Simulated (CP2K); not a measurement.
Geometry relaxation of ZnO (part 2 of 4)

The same run, continued: ZnO (8 atoms in the cell); DFTB (self-consistent charges), tables shipped with the program (CP2K 2026.2); 5×5×5 k-mesh. The structure derives from a Materials Project entry. The geometry comes from this level: r2SCAN.

Geometry of the input (Å; fractional positions):
```
5.5131  0.0000  0.0000
-0.0000  5.5131  0.0000
0.0000  0.0000  3.2488
Zn 0.1818  0.1818  0.5000
Zn 0.8182  0.8182  0.5000
Zn 0.6818  0.3182  0.0000
Zn 0.3182  0.6818  0.0000
O  0.8175  0.1825  0.5000
O  0.1825  0.8175  0.5000
O  0.6825  0.6825  -0.0000
O  0.3175  0.3175  -0.0000
```

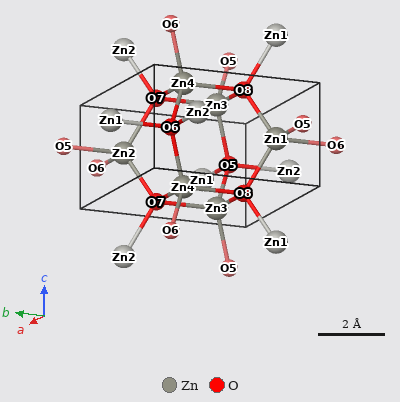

*The input geometry (ball-and-stick view of the cell of the calculation, seen at an oblique angle; neighbours outside the cell are drawn fainter; atoms are numbered from 1 in the order of the input). An atom can appear more than once, as a periodic image.*

**Log, continued**
```
 STRESS| Eigenvectors and eigenvalues of the analytical stress tensor [bar]
 STRESS|                        1                   2                   3
 STRESS| Eigenvalues   1.97377992946E+05   1.97377992947E+05   3.42908242747E+05
 STRESS|      x           0.000000000000      1.000000000000      0.000000000000
 STRESS|      y           1.000000000000      0.000000000000      0.000000000000
 STRESS|      z           0.000000000000      0.000000000000      1.000000000000

 SPGR STRESS| Symmetrized stress tensor [GPa]
 SPGR STRESS|                        x                   y                   z
 SPGR STRESS|      x        1.97377992947E+01   0.00000000000E+00   0.00000000000E+00
 SPGR STRESS|      y        0.00000000000E+00   1.97377992947E+01   0.00000000000E+00
 SPGR STRESS|      z        0.00000000000E+00   0.00000000000E+00   3.42908242747E+01
 SPGR STRESS| 1/3 Trace                                             2.45888076214E+01
 SPGR STRESS| Determinant                                           1.33590440445E+04

 SPGR STRESS| Eigenvectors and eigenvalues of the symmetrized stress tensor [GPa]
 SPGR STRESS|                        1                   2                   3
 SPGR STRESS| Eigenvalues   1.97377992947E+01   1.97377992947E+01   3.42908242747E+01
 SPGR STRESS|      x           1.000000000000      0.000000000000      0.000000000000
 SPGR STRESS|      y           0.000000000000      1.000000000000      0.000000000000
 SPGR STRESS|      z           0.000000000000      0.000000000000      1.000000000000

 OPT| **************************************************************************
 OPT| Step number                                                              0
 OPT| Optimization method                                                   BFGS
 OPT| Total energy [hartree]                                      -30.9183617216
 OPT| Internal pressure [bar]                                  245888.0762136364
 OPT| Used time [s]                                                        1.836
 OPT| **************************************************************************
 OPT| Estimated peak process memory [MiB]                                    185

 --------------------------
 OPTIMIZATION STEP:      1
 --------------------------

 CELL| Volume [angstrom^3]:                                           101.612213
 CELL| Vector a [angstrom]:       5.536     0.000     0.000   |a| =     5.535833
 CELL| Vector b [angstrom]:       0.000     5.536     0.000   |b| =     5.535833
 CELL| Vector c [angstrom]:       0.000     0.000     3.316   |c| =     3.315736
 CELL| Angle (b,c), alpha [degree]:                                    90.000000
 CELL| Angle (a,c), beta  [degree]:                                    90.000000
 CELL| Angle (a,b), gamma [degree]:                                    90.000000
 CELL| Numerically orthorhombic:                                             YES
 CELL| Periodicity                                                           XYZ

 Extrapolation method: ASPC

 Number of electrons:                                                         72
 Number of occupied orbitals:                                                 36
 Number of molecular orbitals:                                                50

 Number of orbital functions:                                                 52
 Number of independent orbital functions:                                     52

 SCF WAVEFUNCTION OPTIMIZATION

  ------------------------------------------------------------------------------
     1 P_Mix/Diag. 0.30E+00    0.1     0.02513127       -30.9365907255 -3.09E+01
     2 P_Mix/Diag. 0.30E+00    0.1     0.01752889       -30.9387987279 -2.21E-03
     3 DIIS/Diag.  0.17E-05    0.1     0.01224412       -30.9403438127 -1.55E-03
     4 DIIS/Diag.  0.22E-06    0.1     0.00014586       -30.9439488087 -3.60E-03
     5 DIIS/Diag.  0.14E-05    0.1     0.00009553       -30.9439487609  4.77E-08
     6 DIIS/Diag.  0.10E-07    0.1     0.00001399       -30.9439488172 -5.62E-08
     7 DIIS/Diag.  0.33E-08    0.1     0.00000516       -30.9439488174 -2.84E-10
     8 DIIS/Diag.  0.17E-11    0.1     0.00000012       -30.9439488176 -1.32E-10

  *** SCF run converged in     8 steps ***

  Core Hamiltonian energy:                                    -31.29133969666691
  Repulsive potential energy:                                   0.28259700526213
  Electronic energy:                                            0.06479387382884
  Dispersion energy:                                            0.00000000000000
  Electronic entropic energy:                                  -0.00000000000000
  Fermi energy:                                                -0.03064793981211

  Total energy:                                               -30.94394881757595
  Total energy (extrapolated to T->0):                        -30.94394881757595

 ENERGY| Total FORCE_EVAL ( QS ) energy [hartree]            -30.943948817576015

 FORCES| Atomic forces [hartree/bohr]
 FORCES|   Atom     x               y               z               |f|
 FORCES|      1  4.53716614E-03  4.53716646E-03  2.64006020E-11   6.41652212E-03
 FORCES|      2 -4.53716604E-03 -4.53716572E-03  2.63451001E-11   6.41652152E-03
 FORCES|      3  4.53716590E-03 -4.53716649E-03  2.64414477E-11   6.41652196E-03
 FORCES|      4 -4.53716627E-03  4.53716568E-03  2.59921731E-11   6.41652166E-03
 FORCES|      5 -2.33413609E-03  2.33413617E-03 -2.63527112E-11   3.30096697E-03
 FORCES|      6  2.33413622E-03 -2.33413613E-03 -2.61005411E-11   3.30096704E-03
 FORCES|      7  2.33413622E-03  2.33413616E-03 -2.63692589E-11   3.30096706E-03
 FORCES|      8 -2.33413608E-03 -2.33413614E-03 -2.63568059E-11   3.30096694E-03
 FORCES| Sum     2.16840434E-17 -1.38344197E-16  5.92523204E-18
 FORCES| Total atomic force                                       1.40158564E-16

 STRESS| Analytical stress tensor [bar]
 STRESS|                        x                   y                   z
 STRESS|      x        1.77176915615E+05  -3.64951007315E-06  -2.51654786977E-08
 STRESS|      y       -3.64951007315E-06   1.77176915611E+05   2.29248652958E-07
 STRESS|      z       -2.51654786977E-08   2.29248652958E-07   4.34805911229E+05
 STRESS| 1/3 Trace                                             2.63053247485E+05
 STRESS| Determinant                                           1.36492790818E+16

 STRESS| Eigenvectors and eigenvalues of the analytical stress tensor [bar]
 STRESS|                        1                   2                   3
 STRESS| Eigenvalues   1.77176915611E+05   1.77176915615E+05   4.34805911229E+05
 STRESS|      x           0.000000000000      1.000000000000      0.000000000000
 STRESS|      y           1.000000000000      0.000000000000      0.000000000000
 STRESS|      z           0.000000000000      0.000000000000      1.000000000000

 SPGR STRESS| Symmetrized stress tensor [GPa]
 SPGR STRESS|                        x                   y                   z
 SPGR STRESS|      x        1.77176915613E+01   0.00000000000E+00   0.00000000000E+00
 SPGR STRESS|      y        0.00000000000E+00   1.77176915613E+01   3.62641956434E-28
 SPGR STRESS|      z        0.00000000000E+00   3.62641956434E-28   4.34805911229E+01
 SPGR STRESS| 1/3 Trace                                             2.63053247485E+01
 SPGR STRESS| Determinant                                           1.36492790818E+04

 SPGR STRESS| Eigenvectors and eigenvalues of the symmetrized stress tensor [GPa]
 SPGR STRESS|                        1                   2                   3
 SPGR STRESS| Eigenvalues   1.77176915613E+01   1.77176915613E+01   4.34805911229E+01
 SPGR STRESS|      x           1.000000000000      0.000000000000      0.000000000000
 SPGR STRESS|      y           0.000000000000      1.000000000000      0.000000000000
 SPGR STRESS|      z           0.000000000000      0.000000000000      1.000000000000

 OPT| **************************************************************************
 OPT| Step number                                                              1
 OPT| Optimization method                                                   BFGS
 OPT| Total energy [hartree]                                      -30.9439488176
 OPT| Internal pressure [bar]                                  263053.2474851391
 OPT| Effective energy change [hartree]                            -0.0255870960
 OPT| Predicted energy change [hartree]                            -0.0098733821
 OPT| Scaling factor                                                0.0000000000
 OPT| Step size                                                     0.1265067986
 OPT| Trust radius                                                  0.4724315332
 OPT| Decrease in energy                                                     YES
 OPT| Used time [s]                                                        1.238
 OPT|
 OPT| Maximum step size                                             0.1265067986
 OPT| Convergence limit for maximum step size                       0.0030000000
 OPT| Maximum step size is converged                                          NO
 OPT|
 OPT| RMS step size                                                 0.0256559053
 OPT| Convergence limit for RMS step size                           0.0015000000
 OPT| RMS step size is converged                                              NO
 OPT|
 OPT| Maximum gradient                                              0.1617340661
 OPT| Convergence limit for maximum gradient                        0.0003000000
 OPT| Maximum gradient is converged                                           NO
 OPT|
 OPT| RMS gradient                                                  0.0313479697
 OPT| Convergence limit for RMS gradient                            0.0003000000
 OPT| RMS gradient is converged                                               NO
 OPT|
 OPT| Pressure deviation [bar]                                 263053.2474851391
 OPT| Pressure tolerance [bar]                                    300.0000000000
 OPT| Pressure is converged                                                   NO
 OPT| **************************************************************************
 OPT| Estimated peak process memory after this step [MiB]                    192

 --------------------------
 OPTIMIZATION STEP:      2
 --------------------------

  Step is scaled; Scaling factor =  0.00029

 CELL| Volume [angstrom^3]:                                           111.630217
 CELL| Vector a [angstrom]:       5.595     0.000     0.000   |a| =     5.595208
 CELL| Vector b [angstrom]:       0.000     5.595     0.000   |b| =     5.595208
 CELL| Vector c [angstrom]:       0.000     0.000     3.566   |c| =     3.565736
 CELL| Angle (b,c), alpha [degree]:                                    90.000000
 CELL| Angle (a,c), beta  [degree]:                                    90.000000
 CELL| Angle (a,b), gamma [degree]:                                    90.000000
 CELL| Numerically orthorhombic:                                             YES
 CELL| Periodicity                                                           XYZ

 Extrapolation method: ASPC

 Number of electrons:                                                         72
 Number of occupied orbitals:                                                 36
 Number of molecular orbitals:                                                50

 Number of orbital functions:                                                 52
 Number of independent orbital functions:                                     52

 SCF WAVEFUNCTION OPTIMIZATION

  ------------------------------------------------------------------------------
     1 P_Mix/Diag. 0.30E+00    0.1     0.05323779       -30.9377778752 -3.09E+01
     2 P_Mix/Diag. 0.30E+00    0.1     0.03706711       -30.9555872037 -1.78E-02
     3 DIIS/Diag.  0.29E-04    0.1     0.02586964       -30.9680434623 -1.25E-02
     4 DIIS/Diag.  0.32E-05    0.1     0.00063034       -30.9971044750 -2.91E-02
     5 DIIS/Diag.  0.20E-04    0.1     0.00041886       -30.9971036799  7.95E-07
     6 DIIS/Diag.  0.10E-06    0.1     0.00005311       -30.9971046179 -9.38E-07
     7 DIIS/Diag.  0.45E-07    0.1     0.00002170       -30.9971046206 -2.67E-09
     8 DIIS/Diag.  0.31E-10    0.1     0.00000081       -30.9971046227 -2.09E-09

  *** SCF run converged in     8 steps ***

  Core Hamiltonian energy:                                    -31.30169473621871
  Repulsive potential energy:                                   0.24099761067646
  Electronic energy:                                            0.06359250289215
  Dispersion energy:                                            0.00000000000000
  Electronic entropic energy:                                  -0.00000000000000
  Fermi energy:                                                -0.11862826845933

  Total energy:                                               -30.99710462265011
  Total energy (extrapolated to T->0):                        -30.99710462265011

 ENERGY| Total FORCE_EVAL ( QS ) energy [hartree]            -30.997104622651747

 FORCES| Atomic forces [hartree/bohr]
 FORCES|   Atom     x               y               z               |f|
 FORCES|      1  7.01040228E-03  7.01041263E-03  2.76792026E-10   9.91421330E-03
 FORCES|      2 -7.01040333E-03 -7.01039298E-03  2.76494198E-10   9.91420015E-03
 FORCES|      3  7.01029767E-03 -7.01031254E-03  2.79997897E-10   9.91406856E-03
 FORCES|      4 -7.01030594E-03  7.01029107E-03  2.79522815E-10   9.91405922E-03
 FORCES|      5 -6.50073952E-03  6.50074112E-03 -2.79317197E-10   9.19343512E-03
 FORCES|      6  6.50074384E-03 -6.50074224E-03 -2.78910906E-10   9.19343897E-03
 FORCES|      7  6.50070989E-03  6.50070886E-03 -2.77146047E-10   9.19339136E-03
 FORCES|      8 -6.50070489E-03 -6.50070592E-03 -2.77432781E-10   9.19338575E-03
 FORCES| Sum    -4.51028104E-17 -8.76035355E-17  3.28127329E-18
 FORCES| Total atomic force                                       9.85870666E-17

 STRESS| Analytical stress tensor [bar]
 STRESS|                        x                   y                   z
 STRESS|      x        3.82530801064E+05  -5.36464443956E-02  -2.83920148697E-07
 STRESS|      y       -5.36464443956E-02   3.82530801065E+05  -8.02233245763E-08
 STRESS|      z       -2.83920148697E-07  -8.02233245763E-08   2.09351951343E+05
 STRESS| 1/3 Trace                                             3.24804517824E+05
 STRESS| Determinant                                           3.06344320510E+16

 STRESS| Eigenvectors and eigenvalues of the analytical stress tensor [bar]
 STRESS|                        1                   2                   3
 STRESS| Eigenvalues   2.09351951343E+05   3.82530747418E+05   3.82530854711E+05
 STRESS|      x           0.000000000002      0.707111929073     -0.707101633263
 STRESS|      y           0.000000000000      0.707101633263      0.707111929073
 STRESS|      z           1.000000000000     -0.000000000001      0.000000000001

 SPGR STRESS| Symmetrized stress tensor [GPa]
 SPGR STRESS|                        x                   y                   z
 SPGR STRESS|      x        3.82530801065E+01   0.00000000000E+00   1.81320978217E-28
 SPGR STRESS|      y        0.00000000000E+00   3.82530801065E+01   0.00000000000E+00
 SPGR STRESS|      z        1.81320978217E-28   0.00000000000E+00   2.09351951343E+01
 SPGR STRESS| 1/3 Trace                                             3.24804517824E+01
 SPGR STRESS| Determinant                                           3.06344320510E+04

 SPGR STRESS| Eigenvectors and eigenvalues of the symmetrized stress tensor [GPa]
 SPGR STRESS|                        1                   2                   3
 SPGR STRESS| Eigenvalues   2.09351951343E+01   3.82530801065E+01   3.82530801065E+01
 SPGR STRESS|      x           0.000000000000      0.000000000000      1.000000000000
 SPGR STRESS|      y           0.000000000000      1.000000000000      0.000000000000
 SPGR STRESS|      z           1.000000000000      0.000000000000      0.000000000000

 OPT| **************************************************************************
 OPT| Step number                                                              2
 OPT| Optimization method                                                   BFGS
 OPT| Total energy [hartree]                                      -30.9971046227
 OPT| Internal pressure [bar]                                  324804.5178241966
 OPT| Effective energy change [hartree]                            -0.0531558051
 OPT| Predicted energy change [hartree]                            -0.1149261030
 OPT| Scaling factor                                                0.0002913459
 OPT| Step size
[...]
STRESS|      x          -0.000000013075      0.710848872397     -0.703344780752
 STRESS|      y          -0.000000000749      0.703344780752      0.710848872397
 STRESS|      z           1.000000000000      0.000000009821     -0.000000008664

 SPGR STRESS| Symmetrized stress tensor [GPa]
 SPGR STRESS|                        x                   y                   z
 SPGR STRESS|      x        2.50644772409E-01   0.00000000000E+00   0.00000000000E+00
 SPGR STRESS|      y        0.00000000000E+00   2.50644772409E-01   7.25283912868E-28
 SPGR STRESS|      z        0.00000000000E+00   7.25283912868E-28   2.47814929591E-01
 SPGR STRESS| 1/3 Trace                                             2.49701491470E-01
 SPGR STRESS| Determinant                                           1.55684282384E-02

 SPGR STRESS| Eigenvectors and eigenvalues of the symmetrized stress tensor [GPa]
 SPGR STRESS|                        1                   2                   3
 SPGR STRESS| Eigenvalues   2.47814929591E-01   2.50644772409E-01   2.50644772409E-01
 SPGR STRESS|      x           0.000000000000      1.000000000000      0.000000000000
 SPGR STRESS|      y           0.000000000000      0.000000000000      1.000000000000
 SPGR STRESS|      z           1.000000000000      0.000000000000      0.000000000000
```

Run time: the CP2K run behind this (8 atoms in its input) needed 34 s (wall time) on 2 threads of Arm Neoverse V2. The command was `cp2k.psmp -i run.inp`. The host was shared with other jobs.
